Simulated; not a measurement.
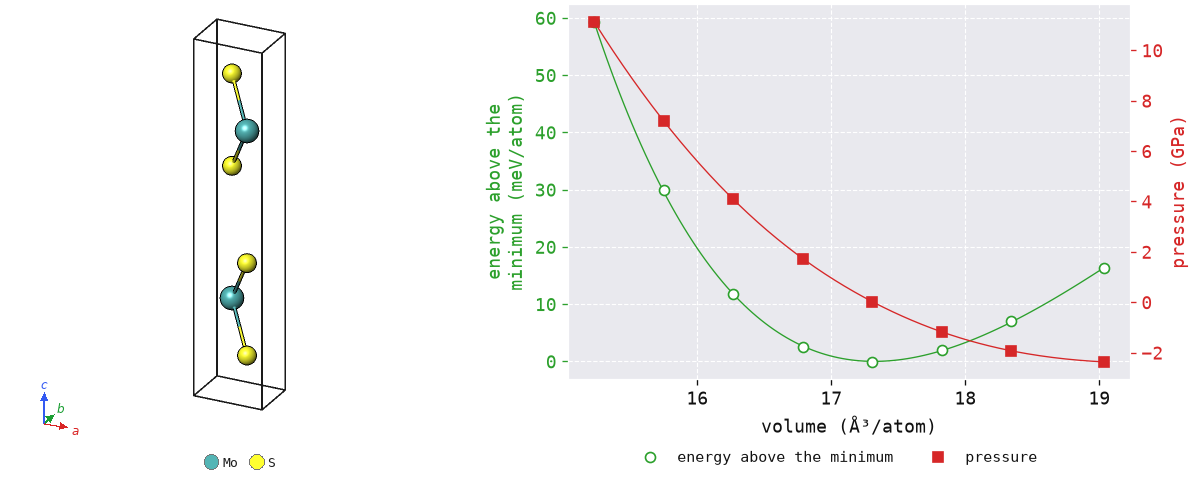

Computed with an electronic-structure code: third-order Birch-Murnaghan fit to density functional energies at scaled volumes of the given relaxed cell, shape and atoms relaxed at each volume (as far as symmetry leaves them free); energies count from the fitted minimum; plane waves with PAW datasets, Γ-centred k mesh. Level: PBE with D3(BJ), no spin polarisation.

wave cutoff 420 eV; k mesh 12×12×4; occupations Gaussian; smearing width 0.02 eV.

Cell as given: a = 3.149 Å, b = 3.149 Å, c = 12.090 Å, α = 90.00°, β = 90.00°, γ = 120.00°; 6 atoms.

Caption: Energy above the minimum and pressure against volume for MoS₂, space group P6_3/mmc (No. 194). The conventional cell is drawn beside the plot.

A third-order Birch–Murnaghan fit gives V0 = 17.32 Å³/atom, B0 = 46.2 GPa. The energy above the minimum is 59.3 meV/atom at volume 15.229 Å³/atom and 16.3 meV/atom at 19.036 Å³/atom; the lowest computed point is at volume 17.306 Å³/atom (−0.1 meV/atom), and no other minimum shows. The pressure falls from 11.14 GPa at volume 15.229 Å³/atom to −2.37 GPa at 19.036 Å³/atom, and changes sign near 17.31 Å³/atom.

Keep in mind: a crossing between the sampled k points may be missed; pressure derivative unusual.

One of the inputs:
```
crystal:
  lattice:
    - [3.169, 0.0, 0.0]
    - [-1.5845, 2.7444345046, 0.0]
    - [0.0, 0.0, 12.324]
  atoms:
    - { symbol: Mo, position: [0.3333333333, 0.6666666667, 0.25] }
    - { symbol: Mo, position: [0.6666666667, 0.3333333333, 0.75] }
    - { symbol: S, position: [0.3333333333, 0.6666666667, 0.623] }
    - { symbol: S, position: [0.6666666667, 0.3333333333, 0.123] }
    - { symbol: S, position: [0.3333333333, 0.6666666667, 0.877] }
    - { symbol: S, position: [0.6666666667, 0.3333333333, 0.377] }
basis:
  ecutwfc: 420
kpoints:
  mp_grid: { grid: [12, 12, 4] }
hamiltonian:
  xc: pbe
  dispersion: d3bj
scf:
  occupations: { method: gaussian, width: 0.02 }
output:
  forces: true
  stress: true
  eigenvalues: true
relax:
  adjacent_minimum: "off"
  f_tol: 0.005
  max_steps: 80
  cell: { stress_tol: 0.05 }
```

Launched with:
```bash
dft run input.yaml --threads 1 --pin off --max-ram 2560MiB --backend cpu --events-out ev --progress --plain --runs-dir out
```

Wall time of the runs with 6 atoms in the input, where recorded: PBE+D3(BJ) fixed-volume relaxation (7 runs), 50 to 70 s each; PBE+D3(BJ) cell relaxation, 68 s. They ran on one thread of Arm Neoverse V1. The times give a sense of scale, and aren't a controlled comparison. The hosts were shared with other jobs. The program was a development build.
